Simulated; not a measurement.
# Rb2O: how the settings move a single-point run

How sensitive is a single-point run of Rb2O to its settings? A reference run comes first, then two runs with altered input.

Method: reference: DFT, HSE06, plane waves, PAW.

5 further runs of the same task are left out: 1 for a known fault of the program, 4 that didn't finish.

## (1) Starting point

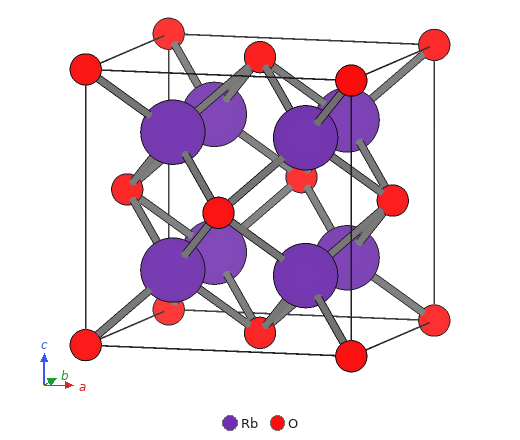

Start, viewed slightly off an axis; rubidium purple, oxygen red. Atoms on the faces are drawn again on the opposite ones. The cell drawn here is the conventional one.

As a file:

```
CELL_PARAMETERS angstrom
0.00000 3.37472 3.37472
3.37472 0.00000 3.37472
3.37472 3.37472 0.00000
ATOMIC_POSITIONS crystal
Rb 0.25000 0.25000 0.25000
Rb 0.75000 0.75000 0.75000
O 0.00000 0.00000 0.00000
```

## (2) Baseline

Contents of input.yaml:

```yaml
crystal:
  lattice:
    - [0.0, 3.3747205548, 3.3747205548]
    - [3.3747205548, 0.0, 3.3747205548]
    - [3.3747205548, 3.3747205548, 0.0]
  atoms:
    - { symbol: Rb, position: [0.25, 0.25, 0.25] }
    - { symbol: Rb, position: [0.75, 0.75, 0.75] }
    - { symbol: O, position: [0.0, 0.0, 0.0] }
kpoints:
  mp_grid: { grid: [4, 4, 4] }
hamiltonian:
  xc: hse06
scf:
  occupations: { method: fixed }
  n_extra_bands: 4
output:
  forces: true
  stress: true
  eigenvalues: true
  write_density: true
  write_potential: true
  elf: true
  volumetric_format: npy
```

On the command line:

```sh
dft run input.yaml --threads 4 --pin off --max-ram 3686MiB --backend cpu --events-out ev --progress --plain --runs-dir out
```

The log of the run (excerpt; [...] marks lines left out):

```text
Warning: output.stress: scf.convergence.dr2_threshold = 1e-7 eV (the SCF's general default) is looser than the 3e-10 eV advised for a printed stress (1e-10 eV for each atom of the cell: 3). What an SCF threshold leaves in a stress goes as its square root, and in the free energy as the [...]
Warning: output.stress: scf.exx.energy_threshold = 1e-6 eV is looser than the 3e-8 eV advised for a stress under a hybrid functional (1e-8 eV for each atom of the cell: 3). Every SCF of the exchange loop can meet its threshold on dr2 while the loop round them stops early: no threshold on [...]
Warning: RAYON_NUM_THREADS=4 ignored (pool sized by the plan → 4); use --threads N
scf.n_extra_bands = 4 over 12 filled bands (N_el = 24.0): the run solves 16 bands
[...]
Pseudopotentials: kind: paw
Pseudopotential: Rb, paw, valence charge 9, recommended cutoff 420 eV (normal), Rb.paw
Pseudopotential: O, paw, valence charge 6, recommended cutoff 420 eV (normal), O.paw
Functional definition: HSE06
[...]
davidson cushion auto → on  (no smearing: the cushion is to keep the highest requested band from converging to the state above it; pin scf.eigensolver.cushion to override)
Crystal: 3 atoms, lattice volume = 76.868 Å³
Basis set: ecut = 420 eV, 1459 PW (Γ), exchange–correlation on 64×64×64 points (8 copies of the dense FFT grid, shifted against one another)
Bands: 16, of which v1, the nominal top of the filled ones, is band 12 counted from 1 (11 counted from 0)
Symmetry: 48 space group operations
Space group: Fm-3m (ITA 225), of the structure as read, at distance tolerance 4.3e-5 Å
k-points: 8 of 64
[...]
SCF iter   1: F=—  HF=-7102.332041 eV  |F-HF|=—  |Δ(HF+E_count)|=         —  Δρ=2.14e-3  dr2=3.55e-3  ethr=1.77e-3  ⟨swp⟩=10.8  Hψ=653  notcnv=0
[...]
SCF 1 stopped early in 4 iterations: F = -7102.332905 eV  dr2 = 4.38e-5
[...]
Frozen-core exchange: fock
[...]
SCF 2 stopped early in 6 iterations: F = -7106.860483 eV  dr2 = 4.04e-6
hybrid outer 1: dexx = +7.635e-3 eV, tail = 1.45e-5 eV
[...]
Frozen-core exchange: fock
[...]
SCF iter   4: F=-7106.860457 eV  HF=-7106.860457 eV  |F-HF|=1.67e-10  |Δ(HF+E_count)|=   2.06e-8  Δρ=6.05e-7  dr2=4.37e-10  ethr=6.94e-11  ⟨swp⟩=4.0  Hψ=363  notcnv=0
[...]
hybrid outer 2: dexx = +1.495e-7 eV, tail = 1.92e-9 eV, Δε = 2.38e-3 eV (about 4.20e-5 eV left of the loop's levels)
hybrid SCF converged: 2 outer / 10 inner (+4 warm-up), last move |dexx| = 1.50e-7 eV, tail = 1.92e-9 eV
Stability not checked: this state was not tested for a lower state beside it, because the functional holds exact exchange (a hybrid, or Hartree-Fock), whose exchange loop this test does not read (fock_operator; see scf.lower_state_search)
Free energy (F): -7106.860457 eV
Frozen-core exchange: fock
[...]
E sigma→0 (E₀):  -7106.860457 eV
Fermi energy:    5.036335 eV
[...]
--- Forces (eV/Å), atoms counted from 1 ---
  atom   1  Rb    -0.00000000     0.00000000     0.00000000
  atom   2  Rb    -0.00000000     0.00000000    -0.00000000
  atom   3  O     -0.00000000     0.00000000     0.00000000
[...]
--- Stress (GPa, compression-positive) ---
        0.291937       0.000000       0.000000
        0.000000       0.291937      -0.000000
        0.000000       0.000000       0.291937
  P = ⅓ Tr σ = 0.2919 GPa (2.919 kbar)
--- Band table (eV; the first three rows and the last of 8) ---
  k-point 0: bands = ["-23.5317", "-22.9988", "-10.8069", "-6.7095", "-6.7095", "-6.7095", "-5.6692", "-5.6692", "-5.6692", "4.3623", "4.3623", "4.3623", "7.7175", "10.9195", "10.9195", "12.4486"]
[...]
```

It took 11 s on 4 threads of an Arm CPU, shared host; peak memory 0.78 GiB.

## (3) Variant: xc pbesol, accuracy low

input.yaml, as its differences from that of step 2:

```diff
@@ -12,3 +12,3 @@
 hamiltonian:
-  xc: hse06
+  xc: pbesol
 scf:
@@ -20,5 +20,2 @@
   eigenvalues: true
-  write_density: true
-  write_potential: true
-  elf: true
-  volumetric_format: npy
+accuracy: low
```

On the command line:

```sh
dft run input.yaml --threads 4 --pin off --max-ram 3686MiB --backend cpu --events-out ev --progress --plain --runs-dir out
```

The log of the run (excerpt; [...] marks lines left out):

```text
Warning: RAYON_NUM_THREADS=4 ignored (pool sized by the plan → 4); use --threads N
scf.n_extra_bands = 4 over 12 filled bands (N_el = 24.0): the run solves 16 bands
[...]
[... 3 set-up lines as earlier in the session ...]
Functional definition: PBEsol
[...]
Crystal: 3 atoms, lattice volume = 76.868 Å³
Basis set: ecut = 420 eV, 1459 PW (Γ), exchange–correlation on 64×64×64 points (8 copies of the dense FFT grid, shifted against one another)
Bands: 16, of which v1, the nominal top of the filled ones, is band 12 counted from 1 (11 counted from 0)
[... 2 set-up lines as earlier in the session ...]
k-points: 8 of 64
[...]
SCF iter   1: F=—  HF=-6995.183706 eV  |F-HF|=—  |Δ(HF+E_count)|=         —  Δρ=1.22e-2  dr2=1.25e-1  ethr=1.77e-3  ⟨swp⟩=6.0  Hψ=646  notcnv=0  defer=10
[...]
SCF iter   7: F=-6995.162282 eV  HF=-6995.162282 eV  |F-HF|=7.90e-10  |Δ(HF+E_count)|=   1.41e-8  Δρ=1.61e-6  dr2=1.56e-9  ethr=4.17e-10  ⟨swp⟩=7.6  Hψ=722  notcnv=0
[...]
SCF converged after 7 iterations
Free energy (F): -6995.162282 eV
[...]
E sigma→0 (E₀):  -6995.162282 eV
Fermi energy:    5.742234 eV
[...]
--- Forces (eV/Å), atoms counted from 1 ---
  atom   1  Rb     0.00000000     0.00000000    -0.00000000
  atom   2  Rb     0.00000000     0.00000000    -0.00000000
  atom   3  O     -0.00000000     0.00000000     0.00000000
[...]
--- Stress (GPa, compression-positive) ---
       -0.684089      -0.000000       0.000000
        0.000000      -0.684089       0.000000
        0.000000       0.000000      -0.684089
  P = ⅓ Tr σ = -0.6841 GPa (-6.841 kbar)
--- Band table (eV; the first three rows and the last of 8) ---
  k-point 0: bands = ["-20.9806", "-20.4806", "-8.5558", "-5.3402", "-5.3402", "-5.3402", "-4.3364", "-4.3364", "-4.3364", "5.0688", "5.0688", "5.0688", "7.1445", "10.2170", "10.2170", "11.7241"]
[...]
```

Wall time 0.74 s (4 threads of an Arm CPU, shared host); peak memory 0.35 GiB.

After a change of functional the difference of the totals has no physical meaning; the pressure goes from 0.3 to -0.7 GPa and the gap on the mesh goes from 2.68 to 1.40 eV. At this fixed cell a lower pressure means that this functional prefers a smaller volume than the reference.

## (4) Changing settings: q_mesh [2, 2, 2]

input.yaml, as its differences from that of step 2:

```diff
@@ -16,2 +16,3 @@
   n_extra_bands: 4
+  exx: { q_mesh: [2, 2, 2] }
 output:
@@ -20,5 +21 @@
   eigenvalues: true
-  write_density: true
-  write_potential: true
-  elf: true
-  volumetric_format: npy
```

On the command line:

```sh
dft run input.yaml --threads 4 --pin off --max-ram 3686MiB --backend cpu --events-out ev --progress --plain --runs-dir out
```

The log of the run (excerpt; [...] marks lines left out):

```text
Warning: scf.exx.q_mesh [2, 2, 2] is not taken up, since a mesh coarser than the k-mesh can give wrong forces and states. The exchange is summed over the k-mesh [4, 4, 4], as with the key left out
Warning: output.stress: scf.convergence.dr2_threshold = 1e-7 eV (the SCF's general default) is looser than the 3e-10 eV advised for a printed stress (1e-10 eV for each atom of the cell: 3). What an SCF threshold leaves in a stress goes as its square root, and in the free energy as the [...]
Warning: output.stress: scf.exx.energy_threshold = 1e-6 eV is looser than the 3e-8 eV advised for a stress under a hybrid functional (1e-8 eV for each atom of the cell: 3). Every SCF of the exchange loop can meet its threshold on dr2 while the loop round them stops early: no threshold on [...]
Warning: RAYON_NUM_THREADS=4 ignored (pool sized by the plan → 4); use --threads N
scf.n_extra_bands = 4 over 12 filled bands (N_el = 24.0): the run solves 16 bands
[...]
[... 4 set-up lines as earlier in the session ...]
[...]
Frozen-core exchange: fock
[...]
SCF iter   4: F=-7106.860457 eV  HF=-7106.860457 eV  |F-HF|=1.67e-10  |Δ(HF+E_count)|=   2.06e-8  Δρ=6.05e-7  dr2=4.37e-10  ethr=6.94e-11  ⟨swp⟩=4.0  Hψ=363  notcnv=0
[...]
hybrid outer 2: dexx = +1.495e-7 eV, tail = 1.92e-9 eV, Δε = 2.38e-3 eV (about 4.20e-5 eV left of the loop's levels)
hybrid SCF converged: 2 outer / 10 inner (+4 warm-up), last move |dexx| = 1.50e-7 eV, tail = 1.92e-9 eV
Stability not checked: this state was not tested for a lower state beside it, because the functional holds exact exchange (a hybrid, or Hartree-Fock), whose exchange loop this test does not read (fock_operator; see scf.lower_state_search)
Free energy (F): -7106.860457 eV
Frozen-core exchange: fock
[...]
E sigma→0 (E₀):  -7106.860457 eV
Fermi energy:    5.036335 eV
[...]
--- Forces (eV/Å), atoms counted from 1 ---
  atom   1  Rb    -0.00000000     0.00000000     0.00000000
  atom   2  Rb    -0.00000000     0.00000000    -0.00000000
  atom   3  O     -0.00000000     0.00000000     0.00000000
[...]
--- Stress (GPa, compression-positive) ---
        0.291937       0.000000       0.000000
        0.000000       0.291937      -0.000000
        0.000000       0.000000       0.291937
  P = ⅓ Tr σ = 0.2919 GPa (2.919 kbar)
--- Band table (eV; the first three rows and the last of 8) ---
  k-point 0: bands = ["-23.5317", "-22.9988", "-10.8069", "-6.7095", "-6.7095", "-6.7095", "-5.6692", "-5.6692", "-5.6692", "4.3623", "4.3623", "4.3623", "7.7175", "10.9195", "10.9195", "12.4486"]
[...]
```

Wall time 10 s (4 threads of an Arm CPU, shared host); peak memory 0.78 GiB.

The log says that the typed q mesh is not taken up, so this run repeats the reference.

## (5) All runs together

| run | ending | energy change | pressure (GPa) | gap (eV) | force (eV/Å) | cycles | time |
| --- | --- | --- | --- | --- | --- | --- | --- |
| reference | converged | - | 0.3 | 2.68 | 0.00 | 14 | 11 s |
| 1: xc pbesol, accuracy low | converged | not comparable | -0.7 | 1.40 | 0.00 | 7 | 0.74 s |
| 2: q_mesh [2, 2, 2] | converged | - | 0.3 | 2.68 | 0.00 | 14 | 10 s |

Times don't compare one to one where runs were asked for different outputs or read a saved state (see the inputs); cycles may leave out searches for a lower state.

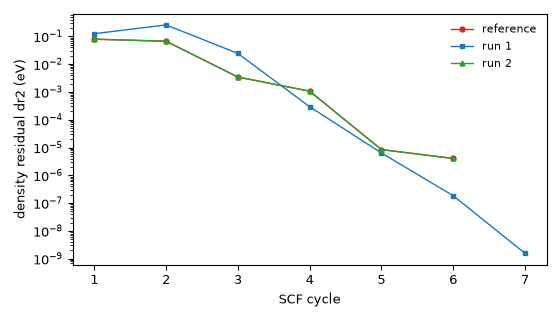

Residual by cycle in the longest SCF loop of each run; runs are numbered as in the table.

What this shows: Of the variants the dearest is «q_mesh [2, 2, 2]» (10 s), the cheapest «xc pbesol, accuracy low» (0.74 s), on a shared host.
